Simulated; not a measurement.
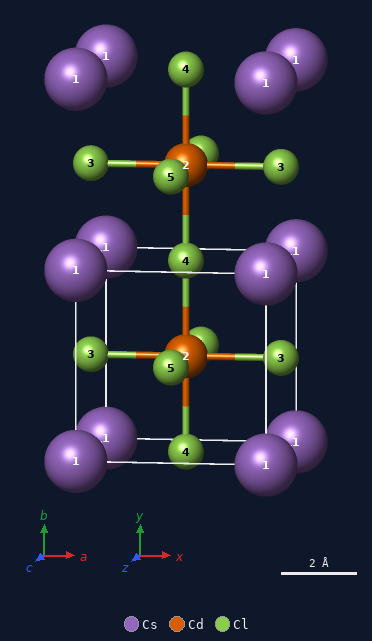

Energy scan for solid CsCdCl3 (Pm-3m), in which the cell is strained along x and oppositely along y, with the atoms kept at their fractional coordinates. x, y and z are the Cartesian axes of the input. The picture shows the reference cell. The picture is a ball-and-stick view of the cell of the calculation, repeated 1 × 2 × 1 with one cell outlined, seen along the c axis, with a slight tilt.

Method: DFT LDA, scalar-relativistic, plane waves, PAW. Set-up: plane-wave cutoff 420 eV; k-point mesh 6 × 6 × 6; occupations gaussian; smearing width 0.05 eV; no spin polarisation. Energies (free energies at the smearing named) are counted from the cell as listed in its source, which wasn't relaxed.

Input file:
```yaml
crystal:
  lattice:
    - [5.2, 0.0, 0.0]
    - [0.0, 5.2, 0.0]
    - [0.0, 0.0, 5.2]
  atoms:
    - { symbol: Cs, position: [0.0, 0.0, 0.0] }
    - { symbol: Cd, position: [0.5, 0.5, 0.5] }
    - { symbol: Cl, position: [0.0, 0.5, 0.5] }
    - { symbol: Cl, position: [0.5, 0.0, 0.5] }
    - { symbol: Cl, position: [0.5, 0.5, 0.0] }
basis:
  ecutwfc: 420
kpoints:
  mp_grid: { grid: [6, 6, 6] }
hamiltonian:
  xc: lda
scf:
  occupations: { method: gaussian, width: 0.05 }
output:
  forces: true
  stress: true
  eigenvalues: true
```

Run as
```bash
dft run input.yaml --threads 1 --pin off --max-ram 2560MiB --backend cpu --events-out ev --progress --plain --runs-dir out
```

Give the energy at each point (the strain: −0.0200, −0.0150, −0.0100, −0.0050, 0.0000, 0.0025, 0.0050, 0.0075, 0.0100, 0.0125, 0.0150, 0.0175, 0.0200).

| strain | E − E(ref) (meV/atom) |
| --- | --- |
| −0.0200 | 2.70 |
| −0.0150 | 1.52 |
| −0.0100 | 0.67 |
| −0.0050 | 0.17 |
| 0.0000 | 0.00 |
| 0.0025 | 0.04 |
| 0.0050 | 0.17 |
| 0.0075 | 0.38 |
| 0.0100 | 0.67 |
| 0.0125 | 1.05 |
| 0.0150 | 1.52 |
| 0.0175 | 2.06 |
| 0.0200 | 2.70 |

Points that are alike by symmetry were computed once.

The lowest computed point lies at the strain 0.00 (0.00 meV/atom). At the ends of the scan the energy is 2.70 meV/atom (−0.02) and 2.70 meV/atom (0.02). The unrelaxed reference is under a pressure of −1.9 GPa. The distortion takes the space group from Pm-3m to Pmmm. At the strain −0.02 the cell of the drawing goes a 5.200 → 5.096 Å, b 5.200 → 5.304 Å.

Timing: 8 of the runs behind this (LDA single point; inputs of 5 atoms) took 5.4 to 19 s of wall time each (median 13 s), on one thread of Arm Neoverse V1 or Arm Neoverse V2. The hosts were shared, and the program was a development build.
